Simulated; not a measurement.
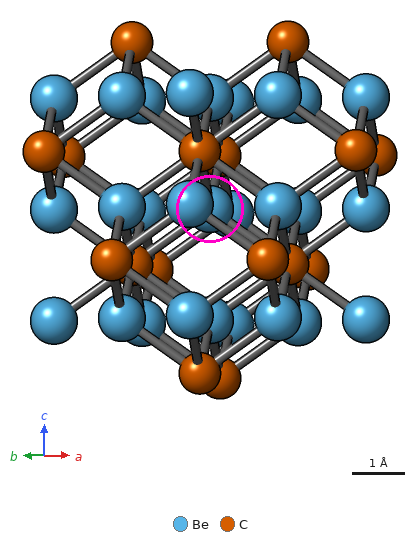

Perfect Be₂C. Style: ball-and-stick. Shown: the atoms within 3.8 Å of one point, from a free direction.

All numbers below come from DFT PBE, scalar-relativistic, plane waves, PAW. Settings: plane-wave cutoff 420 eV; k-point mesh 2 × 2 × 2; occupations gaussian; smearing width 0.01 eV; mesh shifted by (0.5, 0.5, 0.5); no spin polarisation. The cell is small and the k-mesh coarse, so the numbers are rough. The axes drawn are those of the host's conventional cell.

A beryllium atom is replaced by calcium at the ringed place, in charge state 0. The supercell has 48 sites, and the atoms are relaxed at the host's cell.

**How do the neighbours respond?**

In the host the Be atom has 4 C at 1.87 Å, 6 Be at 2.16 Å; the Ca atom ends with 4 C at 2.12 Å, 6 Be at 2.33 Å. Of the host's atoms, a carbon atom moves furthest from its site, by 0.25 Å. Relaxing the atoms from the host's sites lowers the energy by 4.54 eV. At a tolerance of 0.02 Å the relaxed supercell has space group I-43m.

The relaxed defect, seen from the same direction:

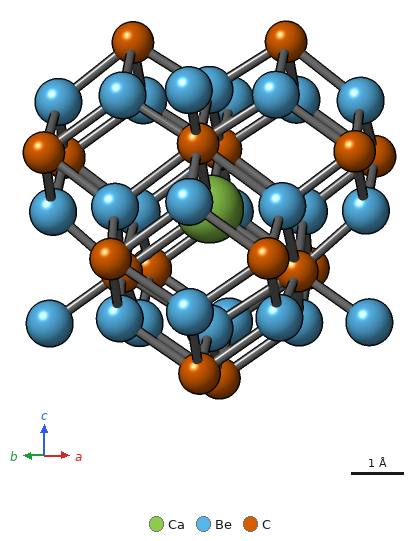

Wall-clock times with 48 atoms in the input, where recorded: PBE single point, 3.2 s; PBE relaxation, 18 s. They ran on 4 threads of Arm Neoverse V1. Each time covers all that its run computed. The machines were shared, so the times are rough. The program was a development build.
